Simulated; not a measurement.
# Calculations on ScAl₂

**1. Relaxation**

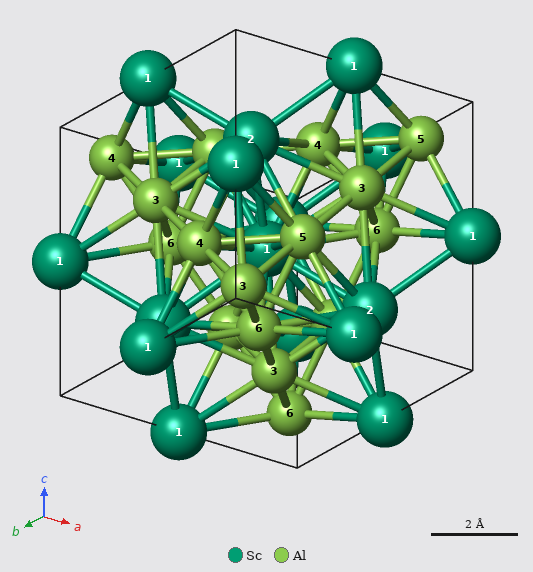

A crystal of ScAl$_{2}$ (set up in Fd-3m), before the relaxation. Style: ball-and-stick. Shown: the conventional cell (4 times the calculation's cell), from a free direction. Lengths and directions refer to the drawn axes.

Case: relaxed at 50 GPa.

Method: DFT PBEsol, scalar-relativistic, plane waves, PAW.

Input
```yaml
crystal:
  lattice:
    - [0.0, 3.4433233544, 3.4433233544]
    - [3.4433233544, 0.0, 3.4433233544]
    - [3.4433233544, 3.4433233544, 0.0]
  atoms:
    - { symbol: Sc, position: [0.5, 0.5, 0.5] }
    - { symbol: Sc, position: [0.75, 0.75, 0.75] }
    - { symbol: Al, position: [0.125, 0.125, 0.125] }
    - { symbol: Al, position: [0.625, 0.125, 0.125] }
    - { symbol: Al, position: [0.125, 0.625, 0.125] }
    - { symbol: Al, position: [0.125, 0.125, 0.625] }
basis:
  ecutwfc: 420
kpoints:
  mp_grid: { grid: [10, 10, 10] }
hamiltonian:
  xc: pbesol
scf:
  occupations: { method: gaussian, width: 0.1 }
output:
  forces: true
  stress: true
  eigenvalues: true
relax:
  adjacent_minimum: "off"
  f_tol: 0.008
  max_steps: 50
  cell: { stress_tol: 0.08, p_target: 50.0 }
```

Launched with:
```bash
dft run input.yaml --threads 1 --pin off --max-ram 2560MiB --backend cpu --events-out ev --progress --plain --runs-dir out
```

What does the optimiser find from here?

No atom moves by more than 0.005 Å relative to the cell. Cell: a = b = c 6.887 → 6.811 Å (−1.1 %). Volume −3.3 %. Some distances before and after: Sc1–Sc2 2.982 → 2.949 Å, Sc1–Al3 2.855 → 2.824 Å, Al3–Al4 2.435 → 2.408 Å. The space group stays Fd-3m (No. 227). After 3 accepted moves (4 points after the start) the energy has risen by 126 meV per atom. With the target pressure of 50 GPa, the enthalpy E + pV changes by −11.7 meV per atom. All forces vanish by symmetry, so only the cell relaxes. The pressure goes from 41.72 to 49.98 GPa. At 1 point the geometry stayed and the basis and grid were re-selected for the new cell (energy shift of 0.1 meV per atom at most each time).

The end point in the same view:

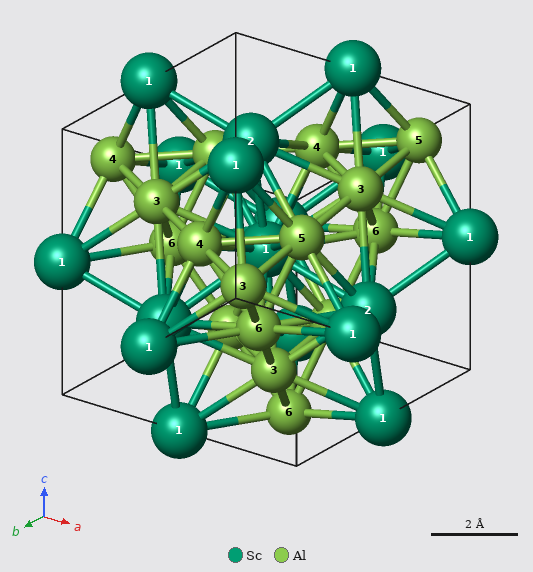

**2. Relaxation**

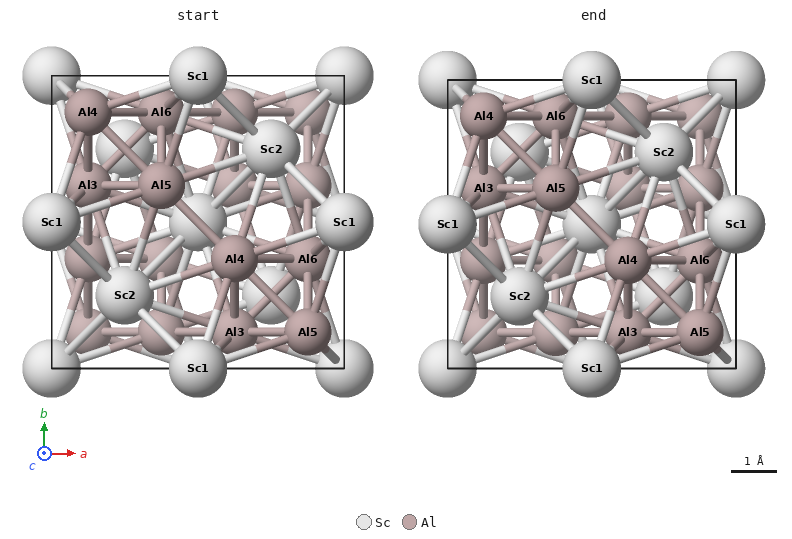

The structure of solid ScAl2 (set up in Fd-3m) before (left) and after (right) a relaxation, at one scale.

A ball-and-stick model of the conventional cell (4 times the calculation's cell), seen along the c axis. Lengths and directions refer to the drawn axes.

Case: relaxed at 90 GPa.

All numbers below come from DFT PBEsol, scalar-relativistic, plane waves, PAW. Settings: plane-wave cutoff 420 eV; k-point mesh 10 × 10 × 10; occupations gaussian; smearing width 0.1 eV; target pressure 90 GPa; no spin polarisation; cell and atoms relaxed; force threshold 0.008 eV/Å; at most 50 steps.

Q: Describe what moved and what it gained.

A: The energy rises by 275 meV per atom in 3 accepted moves (4 points after the start). With the target pressure of 90 GPa, the enthalpy E + pV changes by −28.2 meV per atom. All forces vanish by symmetry, so only the cell relaxes. Pressure: 73.76 GPa at the start and 89.97 GPa at the end. The SCF was repeated once at an unchanged geometry on a basis and grid sized afresh for the cell, which shifted the energy by 0.2 meV per atom at most. No atom moves by more than 0.005 Å relative to the cell. Cell: a = b = c 6.632 → 6.532 Å (−1.5 %). Volume −4.4 %. Among the contacts that change: Sc1–Sc2 2.872 → 2.829 Å, Sc1–Al3 2.749 → 2.708 Å, Al3–Al4 2.345 → 2.309 Å. The space group stays Fd-3m (No. 227).

**3. A change**

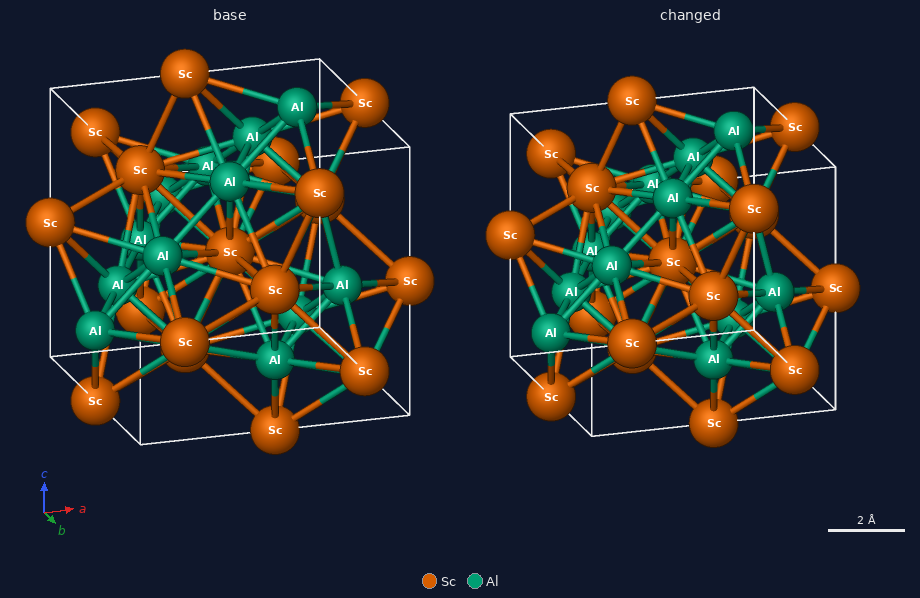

Left: a crystal of ScAl$_{2}$ (set up in Fd-3m). Right: the same structure after one change, at the same scale. A ball-and-stick model of the conventional cell (4 times the calculation's cell), seen from a free direction. Lengths and directions refer to the drawn axes.

These are results of DFT PBEsol, scalar-relativistic, plane waves, PAW, not measurements. (plane-wave cutoff 420 eV; occupations gaussian; smearing width 0.1 eV; no spin polarisation) The k-mesh is chosen for each cell (8×8×8, 10×10×10).

The crystal is put under a hydrostatic pressure of 50 GPa. Cell and atoms are relaxed at that pressure.

> What does the change do?

The volume changes by −25.9 %, with a = b = c 7.527 → 6.811 Å (−9.5 %). No atom moves by more than 0.005 Å relative to the cell. Among the bonded contacts that change: Sc–Sc 3.259 → 2.949 Å, Al–Sc 3.120 → 2.824 Å, Al–Al 2.661 → 2.408 Å. The space group stays Fd-3m (No. 227). It costs 560 meV per atom. (The two runs use different k-meshes.) Pressure: 0.0 GPa before, 50.0 GPa after.

Cost: 3 of the runs behind this (inputs of 6 atoms) took 6.1 to 33 s of wall time each, on one thread of AMD EPYC 9R45 (Zen 5) or Arm Neoverse V2. For example: PBEsol cell relaxation, 6.1 s. The hosts were shared, and the program was a development build.
